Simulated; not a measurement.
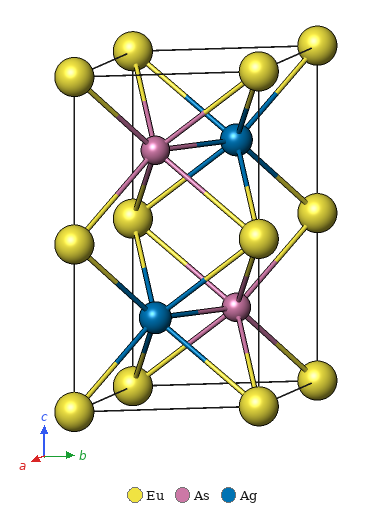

Drawn in the ball-and-stick manner and seen slightly off an axis. The edges of the conventional unit cell are marked. Cell: a = 4.48 Å, b = 4.48 Å, c = 8.05 Å, α = 90.00°, β = 90.00°, γ = 120.00°.

Origin: a structure as deposited in the Crystallography Open Database, scaled to 97.9 % of the listed volume; unrelaxed. It went into a calculation with the program.

Describe the arrangement of the atoms.

Composition: EuAgAs. It belongs to space group P6_3/mmc (No. 194) and has a primitive hexagonal lattice. Among the common structure types it is ZrBeSi type. In the cell are 2 Eu, 2 Ag, 2 As, which makes 2 formula units. About every Eu there are six As and six Ag (about 3.3 Å to As, 3.3 Å to Ag). Each As atom has six Eu and three Ag (about 3.3 Å to Eu, 2.6 Å to Ag) around it. The Ag atoms are each bonded to six Eu and three As (about 3.3 Å to Eu, 2.6 Å to As). The bonds build a three-dimensional framework.

Run with an electronic-structure code, DFT, PAW plane waves, PBE and these settings: an energy cutoff of 420 eV, the zone sampled with 6×6×3 points, Fermi-Dirac smearing of 0.1 eV, collinear spins.

Which atoms carry magnetic moments in this run, and how do they order?

The state reached is ferromagnetic. Sizes: Eu 6.8 μB; net moment 14.0 μB in the run's cell of 6 atoms.

Classify it as metallic or gapped, with the value.

No gap: in this calculation bands cross the Fermi level.

What does a Bader analysis give?

Eu +1.33 e; Ag -0.34 e; As -1.00 e.

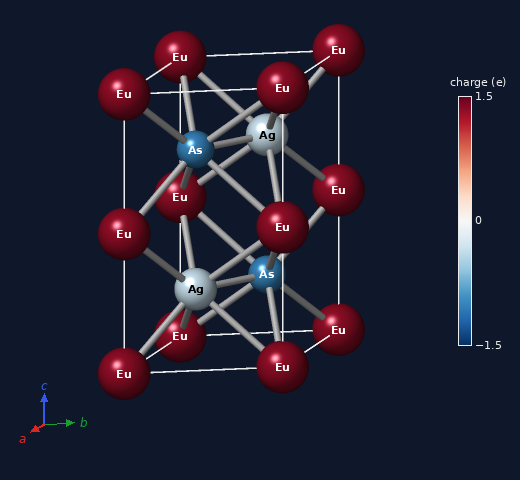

The atoms coloured by those charges. The run's cell of 6 atoms is drawn.

Can this geometry be taken as optimised?

No. All forces vanish to within 0.01 eV/Å. The pressure is 1.7 GPa, so the cell would expand.

Cost: the run behind this (6 atoms in its input) took 2.6 min on one thread (processor not recorded). The program was a development build.
